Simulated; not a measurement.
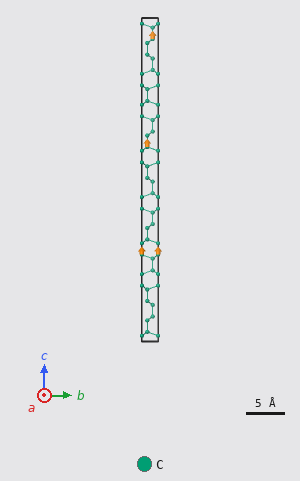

A crystal of C (R-3m): C7 (one in each cell of 14 atoms) is moved towards the nearest copy of atom 9 (C) at 1.545 Å, all else fixed. The picture shows the reference cell. The orange arrows give the direction of positive displacement. The picture is a ball-and-stick view of the conventional cell (3 times the calculation's cell), seen along the a axis. Lengths and directions refer to the drawn axes.

These are results of DFT PBE, scalar-relativistic, plane waves, PAW, not measurements. Settings: plane-wave cutoff 420 eV; k-point mesh 12 × 12 × 12; occupations gaussian; smearing width 0.05 eV; no spin polarisation. Energies (free energies at the smearing named) are counted from the relaxed crystal.

The input:
```yaml
crystal:
  lattice:
    - [1.2605908737, 0.7278024803, 14.4911104823]
    - [-1.2605908737, 0.7278024803, 14.4911104823]
    - [0.0, -1.4556049605, 14.4911104823]
  atoms:
    - { symbol: C, position: [0.0177845585, 0.0177845585, 0.0177845585] }
    - { symbol: C, position: [0.9822154415, 0.9822154415, 0.9822154415] }
    - { symbol: C, position: [0.1726033077, 0.1726033077, 0.1726033077] }
    - { symbol: C, position: [0.8273966923, 0.8273966923, 0.8273966923] }
    - { symbol: C, position: [0.2081470494, 0.2081470494, 0.2081470494] }
    - { symbol: C, position: [0.7918529506, 0.7918529506, 0.7918529506] }
    - { symbol: C, position: [0.2681325685, 0.2681325685, 0.2681325685] }
    - { symbol: C, position: [0.7318674315, 0.7318674315, 0.7318674315] }
    - { symbol: C, position: [0.3036793662, 0.3036793662, 0.3036793662] }
    - { symbol: C, position: [0.6963206338, 0.6963206338, 0.6963206338] }
    - { symbol: C, position: [0.4104737028, 0.4104737028, 0.4104737028] }
    - { symbol: C, position: [0.5895262972, 0.5895262972, 0.5895262972] }
    - { symbol: C, position: [0.4465794463, 0.4465794463, 0.4465794463] }
    - { symbol: C, position: [0.5534205537, 0.5534205537, 0.5534205537] }
basis:
  ecutwfc: 420
kpoints:
  mp_grid: { grid: [12, 12, 12] }
hamiltonian:
  xc: pbe
scf:
  occupations: { method: gaussian, width: 0.05 }
output:
  forces: true
  stress: true
  eigenvalues: true
```

Run as
```bash
dft run input.yaml --threads 4 --pin off --max-ram 9216MiB --backend cpu --events-out ev --progress --plain --runs-dir out
```

Q: Give the energy at each point (the displacement: −0.60, −0.40, −0.20, 0.00, 0.10, 0.20, 0.30, 0.40, 0.50, 0.60 Å).

A:
```tsv
displacement (Å)	energy change (eV/cell)
−0.60	5.50
−0.40	2.84
−0.20	0.83
0.00	0.00
0.10	0.26
0.20	1.15
0.30	2.87
0.40	5.73
0.50	10.28
0.60	17.46
```

Of the computed points the lowest is at the displacement 0.00 Å, 0.00 eV/cell. The end points stand at 5.50 eV/cell (−0.60 Å) and 17.46 eV/cell (0.60 Å). A fit over the points gives a curvature at zero of about 49 eV/Å². The well is lopsided: at ±0.60 Å the energy is 3.2 times higher on the positive side. At the highest point the shortest interatomic distance is 0.94 Å, against 1.54 Å in the reference. The distortion takes the space group from R-3m to R3m.

Cost: 10 of the runs behind this (PBE single point; inputs of 14 atoms) took 25 to 46 s of wall time each (median 27 s), on 4 threads of Intel Xeon at 2.5 GHz (Skylake/Cascade Lake). The hosts were shared, so the times are rough. The program was a development build.
